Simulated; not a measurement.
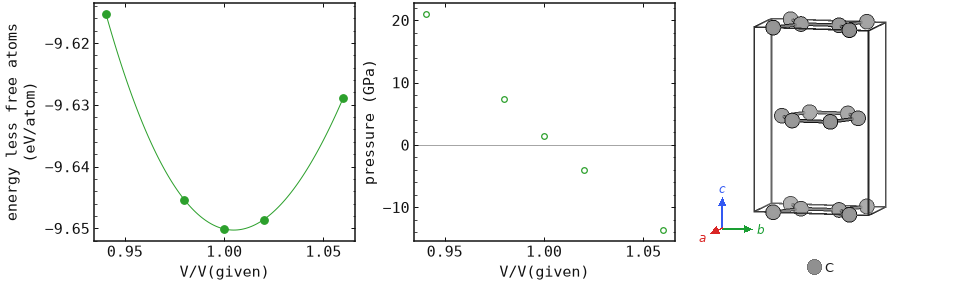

Figure. Energy less free atoms and pressure against V/V(given) for C, space group Fmmm (No. 69). The conventional cell is drawn beside the plot.

V(given) is 8.74 Å³/atom.

A third-order Birch–Murnaghan fit gives V0 = 8.79 Å³/atom, B0 = 281 GPa and B′ = 3.6. The energy less free atoms is −9.6153 eV/atom at V/V(given) 0.941 and −9.6289 eV/atom at 1.060; the lowest computed point is at V/V(given) 1.000 (−9.6501 eV/atom). The pressure falls from 21.0 GPa at V/V(given) 0.941 to −13.7 GPa at 1.060, and changes sign near 1.005.

How it was computed, with an electronic-structure code: periodic Kohn-Sham DFT of a crystal at fixed atoms, scaled to the stated factor times the given cell; pressure positive in compression, energy less spherical unpolarised free atoms. Level: PBEsol.

```tsv
setting	value
method	all-electron LAPW
relativity	scalar
k mesh	18×18×18
occupations	Fermi–Dirac
smearing width	0.05 eV
basis error target	0.25 (meV/atom)
nucleus	Gaussian
```

Structure:
```cif
data_structure
_symmetry_space_group_name_H-M 'P 1'
_symmetry_Int_Tables_number 1
_cell_length_a 3.9665
_cell_length_b 3.5661
_cell_length_c 2.4560
_cell_angle_alpha 80.086
_cell_angle_beta 62.329
_cell_angle_gamma 37.586
_cell_volume 17.49
loop_
_atom_site_label
_atom_site_type_symbol
_atom_site_fract_x
_atom_site_fract_y
_atom_site_fract_z
_atom_site_occupancy
C1 C 0.16667 0.83333 0.16667 1
C2 C 0.83333 0.16667 0.83333 1
```

Keep in mind: small gap, it may come from the mesh; the atomic fractions, and in a volume scan the shape, are frozen while scaling, which makes layered, chain and framework solids too stiff.

Run times: 5 timed runs behind this (inputs of 2 atoms) needed 87 s to 1.7 min of wall time each (median 89 s), on one thread of Arm Neoverse V2. Launch command: `dft run input.yaml --threads 1 --pin off --max-ram 3072MiB --backend cpu --events-out ev --progress --plain --runs-dir out`. The hosts were shared, so the times are rough. The program was a development build.
